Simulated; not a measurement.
## Run report: SiC, single-point calculation (part 2 of 2)

SiC (slab, 24 atoms in the cell); DFT PBE+D3(BJ), scalar-relativistic, plane waves, PAW, no spin polarisation; cutoff 420 eV, 3×3×1 k-mesh, Gaussian smearing of 0.05 eV. The structure derives from an entry of the Crystallography Open Database. It belongs to a series of runs on one base structure; here: the slab at its places in the relaxed adsorbed structure.

Geometry of the input (Å; fractional positions):
```
6.1500  0.0000  0.0000
-3.0750  5.3261  0.0000
0.0000  0.0000  26.1902
C  0.5000  0.0000  0.3055
C  0.5000  0.5000  0.3055
C  0.0000  0.0000  0.3055
C  -0.0000  0.5000  0.3055
Si 0.1667  0.8333  0.3294
Si 0.1667  0.3333  0.3294
Si 0.6667  0.8333  0.3294
Si 0.6667  0.3333  0.3294
C  0.6667  0.8333  0.4013
C  0.6667  0.3333  0.4013
C  0.1667  0.8333  0.4013
C  0.1667  0.3333  0.4013
Si 0.3302  0.6647  0.4253
Si 0.3363  0.1655  0.4258
Si 0.8329  0.6685  0.4233
Si 0.8340  0.1675  0.4254
C  0.8344  0.6769  0.4942
C  0.8391  0.1696  0.4977
C  0.3185  0.6546  0.4976
C  0.3487  0.1605  0.5007
Si 0.4982  0.4982  0.5178
Si 0.5124  -0.0206  0.5248
Si -0.0178  0.5009  0.5226
Si 0.0139  0.0100  0.5196
```

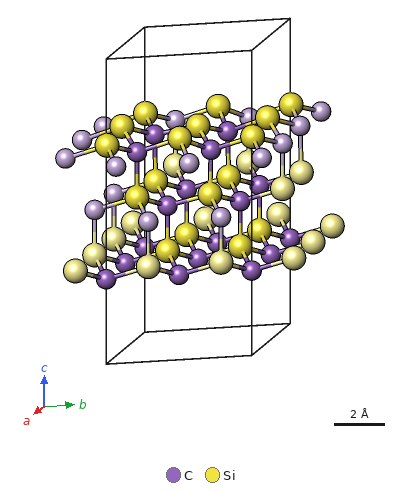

Figure 1. The structure (ball-and-stick view of the cell of the calculation, with the vacuum cut short, seen slightly off an axis; neighbours outside the cell are drawn fainter).

### Output, continued
```
--- Per-component energies (eV) ---
  E_band       = -696.973788
  E_kinetic    = 1590.811288
  E_local      = -58518.109038  (includes V_loc(G=0)·N_el)
  E_nonlocal   = 628.090325
  E_hartree    = 28499.144283
  E_xc         = -1250.214257
  E_vxc        = -1290.670770  (∫ρ·V_xc dr)
  E_paw        = -7341.137067  (= ΣΔE_a)
  E_vpaw       = -105.786992  (= ΣTr[D̂ρ^β])
  E_aug_tail   = 0.000150  (compensation charges beyond the density's cutoff)
  E_efield     = 0.015191  (sawtooth field / dipole correction)
  E_vefield    = 0.393494  (∫n·V_field dr)
  E_ewald      = 25761.877492
  E_disp       = -5.503561  (pairwise vdW)
  E_smearing   = -0.013610  (= −TS)
  E_closure    = -0.000000  (closes the sum)
  Σ components = -10635.038803   (vs F -10635.038803, Δ=0.00e0)
--- Forces (eV/Å), atoms counted from 1 ---
  atom   1  C     -0.05725691     0.03204998     2.21358691
  atom   2  C      0.07886524     0.00981278     2.17277807
  atom   3  C      0.02576626    -0.08349446     2.17409826
  atom   4  C     -0.02414714     0.03018524     2.18969969
  atom   5  Si    -0.00996597    -0.01984983    -3.05069693
  atom   6  Si    -0.01025355    -0.01031029    -2.98776735
  atom   7  Si     0.01536004    -0.00058431    -3.08740250
  atom   8  Si     0.02702302     0.01588361    -3.04465411
  atom   9  C     -0.55027584     0.19653496     1.05535945
  atom  10  C      0.13555132    -0.05812224     1.16892031
  atom  11  C      0.14183669     0.11819038     1.12382010
  atom  12  C      0.26432834    -0.25779907     1.28002945
  atom  13  Si     0.14352579     0.02965673    -0.79905310
  atom  14  Si    -0.24699534     0.07544203    -0.50053890
  atom  15  Si     0.11551795    -0.10125625    -0.78766011
  atom  16  Si     0.06731294    -0.04097405    -0.84964140
  atom  17  C     -0.37435035    -0.07270316     1.82499426
  atom  18  C      0.14534056    -0.13567696     0.88714558
  atom  19  C      0.26666823    -0.15542479     0.94405905
  atom  20  C      0.02350659     0.03907096     0.44729345
  atom  21  Si     0.40873776     0.36868807    -0.62855924
  atom  22  Si    -0.85270496     0.68860640    -0.50087866
  atom  23  Si     0.68053461     0.08977165    -0.56854127
  atom  24  Si    -0.41392579    -0.75769714    -0.67619013
  max |Σ_I F_I| component: 2.01e-4 eV/Å
--- Band table (eV; the first three rows and the last of 5) ---
  k-point 0: bands = ["-17.0134", "-15.6153", "-13.8258", "-13.7776", "-13.7557", "-13.6483", "-13.1109", "-13.0741", "-13.0105", "-11.2698", "-11.2406", "-11.2264", "-10.1371", "-10.1235", "-10.0464", "-9.2925", "-9.2429", "-9.2261", "-9.1170", "-8.1693", "-8.1682", "-8.1541", "-5.8909", "-5.7270", "-5.6917", "-5.5806", "-4.9844", "-4.9230", "-4.8803", "-4.7186", "-4.6955", "-4.6734", "-3.9931", "-3.9269", "-3.9029", "-3.0609", "-3.0144", "-2.4489", "-2.4310", "-2.4189", "-2.4175", "-2.3977", "-2.0056", "-1.2691", "-1.1893", "-1.1617", "-0.9973", "-0.9945", "-0.9872", "-0.9219", "-0.9209", "-0.6217", "0.7696", "0.8344", "0.8542", "2.1471", "2.2273", "2.2818", "3.1836", "3.2185", "3.2312", "3.2945", "3.5674", "4.2213", "4.3440", "4.4084", "4.4891", "4.5772", "5.2012", "5.2275", "5.3307", "5.4132"]
  k-point 1: bands = ["-16.5413", "-15.2005", "-15.1587", "-14.0714", "-14.0252", "-13.9127", "-13.2109", "-13.0527", "-13.0125", "-12.0056", "-11.1939", "-11.1720", "-9.5163", "-9.4312", "-8.8775", "-8.8443", "-8.7999", "-8.7109", "-7.9930", "-7.4619", "-7.4449", "-6.7649", "-6.4335", "-6.3820", "-5.9003", "-5.8298", "-5.7088", "-5.6411", "-5.4746", "-5.4031", "-4.8493", "-4.5613", "-4.3814", "-4.3629", "-4.3302", "-4.2620", "-3.6664", "-3.6123", "-3.5624", "-3.5426", "-2.8599", "-2.7183", "-2.1041", "-1.5445", "-1.3697", "-1.3642", "-1.1889", "-1.0740", "-0.7980", "-0.7347", "-0.6610", "-0.5145", "1.3587", "2.1077", "2.1824", "2.7495", "3.1284", "3.2907", "3.4484", "3.7231", "4.0432", "4.1254", "4.1742", "4.2982", "4.4645", "4.8042", "4.8407", "4.9485", "5.3323", "5.4293", "5.6715", "5.8112"]
  k-point 2: bands = ["-16.5412", "-15.1995", "-15.1612", "-14.0689", "-14.0264", "-13.9130", "-13.2112", "-13.0473", "-13.0142", "-12.0058", "-11.1959", "-11.1697", "-9.5183", "-9.4456", "-8.8811", "-8.8524", "-8.7942", "-8.7015", "-7.9895", "-7.4614", "-7.4483", "-6.7607", "-6.4203", "-6.3815", "-5.8966", "-5.8279", "-5.7053", "-5.6449", "-5.4663", "-5.4136", "-4.8418", "-4.5695", "-4.3798", "-4.3671", "-4.3299", "-4.2518", "-3.6763", "-3.6203", "-3.5558", "-3.5482", "-2.8662", "-2.7183", "-2.1047", "-1.5449", "-1.3677", "-1.3625", "-1.1798", "-1.0853", "-0.7924", "-0.7457", "-0.6619", "-0.5165", "1.3629", "2.1126", "2.1860", "2.7502", "3.1289", "3.3133", "3.4253", "3.7316", "4.0274", "4.1433", "4.1628", "4.2998", "4.4729", "4.8017", "4.8454", "4.9606", "5.3234", "5.4223", "5.6637", "5.7563"]
  k-point 4: bands = ["-16.5421", "-15.2226", "-15.1382", "-14.0594", "-14.0201", "-13.9213", "-13.2112", "-13.0594", "-13.0058", "-12.0058", "-11.1853", "-11.1822", "-9.5201", "-9.4679", "-8.8863", "-8.8404", "-8.8104", "-8.6923", "-7.9753", "-7.4579", "-7.4428", "-6.7648", "-6.4317", "-6.3664", "-5.8878", "-5.8026", "-5.7170", "-5.6437", "-5.4557", "-5.3975", "-4.8288", "-4.5946", "-4.3825", "-4.3646", "-4.3461", "-4.2525", "-3.7063", "-3.6132", "-3.5633", "-3.5546", "-2.8672", "-2.7182", "-2.1039", "-1.5420", "-1.3748", "-1.3664", "-1.1753", "-1.1000", "-0.8246", "-0.7139", "-0.7062", "-0.4357", "1.3589", "2.1381", "2.2019", "2.7435", "3.1767", "3.2919", "3.3912", "3.7307", "3.9848", "4.0927", "4.2289", "4.3508", "4.4655", "4.7944", "4.8612", "4.9356", "5.2707", "5.4247", "5.5843", "5.8763"]
```

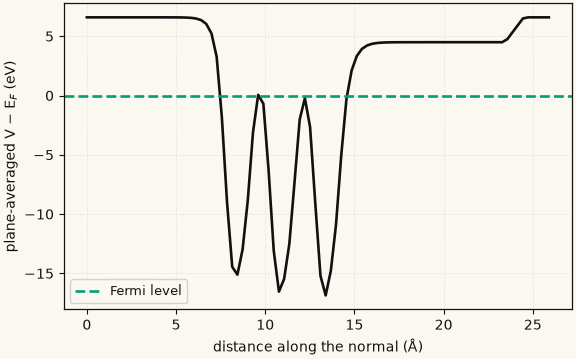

Figure 2. Plane average of the electrostatic potential energy of an electron across the cell, from the Fermi level. The vacuum level lies 4.50 eV above the Fermi level on the upper side and 6.59 eV on the lower.

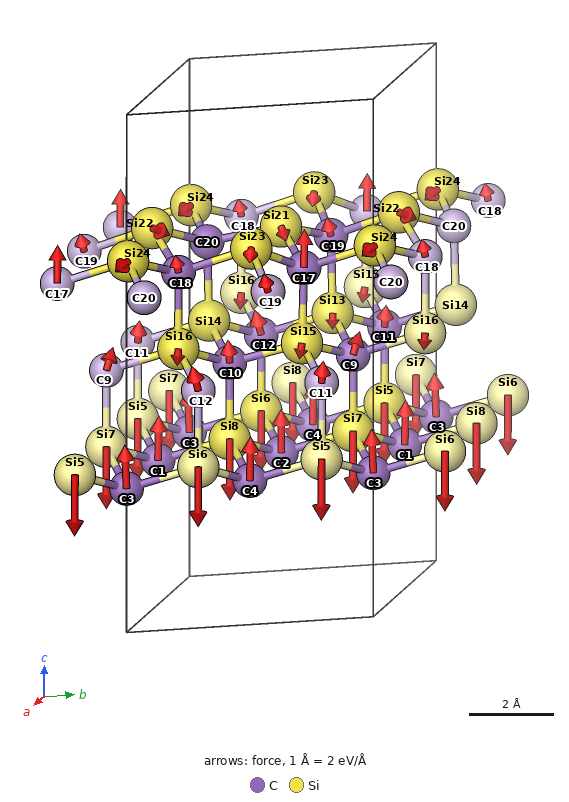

Figure 3. Forces on the atoms as red arrows (ball-and-stick view of the cell of the calculation, with the vacuum cut short, seen slightly off an axis; neighbours outside the cell are drawn fainter; atoms are numbered from 1 in the order of the input). The largest act on Si7 (3.09 eV/Å); Si5 (3.05 eV/Å); Si8 (3.04 eV/Å); Si6 (2.99 eV/Å), among others. The geometry is not a stationary point of this energy.

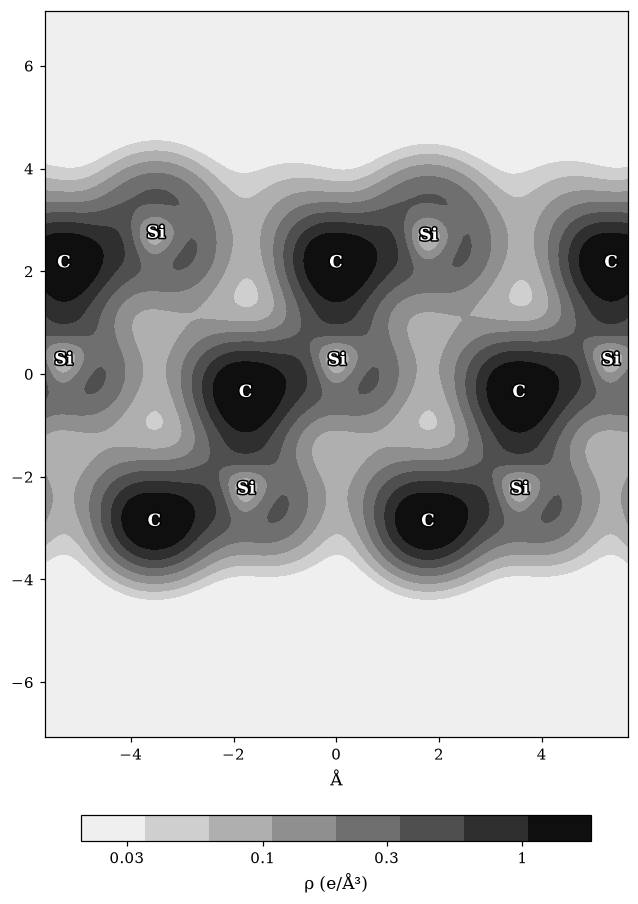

Figure 4. Valence charge density (pseudo) on the (110) plane of the calculation cell, a cut from vacuum to vacuum. The plane passes through C and Si nuclei. Si–C (1.88 Å): ρ is about 0.89 e/Å³ halfway. Si–C (1.88 Å): the density is about 0.89 e/Å³ at the midpoint. The density dies away to nearly zero in the vacuum. The plotted fields are those of the smooth pseudo-waves, so they aren't physical inside the PAW spheres.

### Results in brief

- outcome: converged
- electrons treated: 96
- free energy: −10635.0388 eV
- work function, top face: 4.50 eV
- work function, bottom face: 6.59 eV
- Fermi energy: −0.974 eV
- gap on the k-point mesh: none (metallic)
- work function (upper face): 4.50 eV
- largest force (length of the vector): 3.087 eV/Å
- wall time: 33 s (CPU time 65 s)
- peak memory: 1.1 GiB

Hardware: 2 threads of Arm Neoverse V1. The host was shared with other jobs. The program was a development build.
